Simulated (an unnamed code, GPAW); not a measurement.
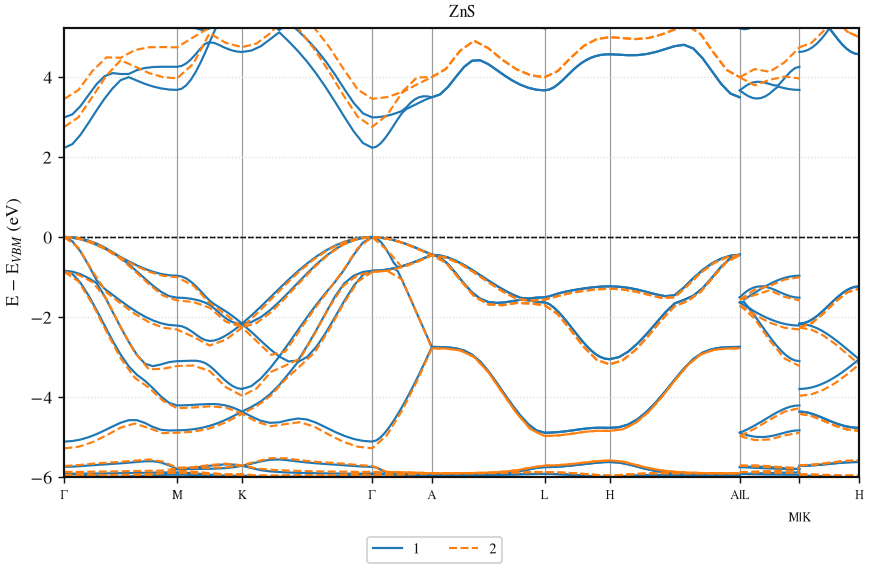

Band structures of wurtzite ZnS, space group P6_3mc, 4 atoms in the cell (a = 3.811 Å, c = 6.234 Å (hexagonal axes)), by two methods on the same cell. Each is counted from its own valence-band top.

Question: Which curve is which? The methods: BLYP (unnamed code), SCAN (GPAW).

Answer: 1 is BLYP (unnamed code); 2 is SCAN (GPAW). BLYP (unnamed code) gives a gap of 2.23 eV along the path and SCAN (GPAW) gives a gap of 2.75 eV along the path.

Settings. BLYP (unnamed code): unnamed-code PAW, no spin polarisation, no spin-orbit coupling, 8×8×5 k mesh, 420 eV cutoff, Fermi-Dirac smearing of 0.05 eV (unnamed code). SCAN (GPAW): GPAW PAW data sets (gpaw-data 1.2.1), no spin polarisation, no spin-orbit coupling, 6×6×3 k mesh, 600 eV cutoff, Fermi-Dirac smearing of 0.05 eV (GPAW).

The two runs differ in program as well. The cell is at 6 GPa in BLYP (unnamed code) and −1 GPa in SCAN (GPAW). The PAW data sets were made with another functional. LDA, GGA and most meta-GGA functionals understate gaps. The usual form of ZnS is zincblende, though both occur.

Wall time with 4 atoms in the input: BLYP band structure in the unnamed code, 16 s on 2 threads of Intel Xeon at 2.5 GHz (Skylake/Cascade Lake). Time covers all that its run computed. The hosts were shared, and the unnamed code was a development build.
